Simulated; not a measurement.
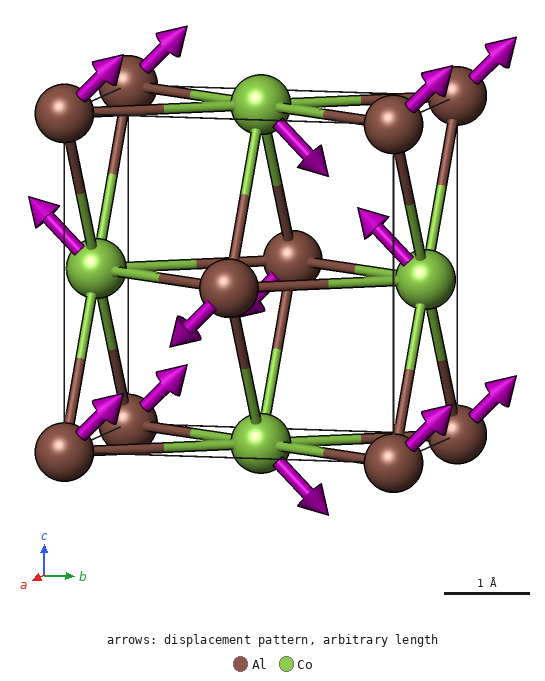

The lowest mode of solid AlCo, space group Pm-3m (No. 221), at the zone centre of a doubled cell. The purple arrows give the relative displacements of the atoms. The picture is a ball-and-stick view of the cell of the calculation, seen slightly off an axis.

Method: DFT PBE, scalar-relativistic, plane waves, PAW. Settings: plane-wave cutoff 420 eV; k-point mesh 22 × 16 × 16; occupations gaussian; smearing width 0.15 eV; no spin polarisation.

Is the structure stable against all modes at this point?

Yes: this softest mode has a real frequency, and so have all others here. That speaks for this wave vector alone: the rest of the zone isn't judged here. This is a doubly degenerate mode (one member of the set is drawn) at 5.58 THz, the lowest level (the three translations aside). Atoms of one kind move against one another, with no net shift of any sublattice; the kinetic energy is shared as Co 76 %, Al 24 %. It changes sign from one half of the doubled cell to the other: it belongs to the zone boundary, q = (0, 1/2, 1/2) in the reciprocal vectors of the undoubled cell.

Limits of the set-up: an element that often carries a moment was run without spin polarisation.

Run time: the PBE phonon run behind this took 5.1 min of wall time on 2 threads of AMD EPYC 7571, with a peak memory of 1.4 GiB. The command was `dft run input.yaml --threads 2 --pin off --max-ram 5120MiB --backend cpu --events-out ev --progress --plain --runs-dir out`. The host was shared, and the program was a development build.
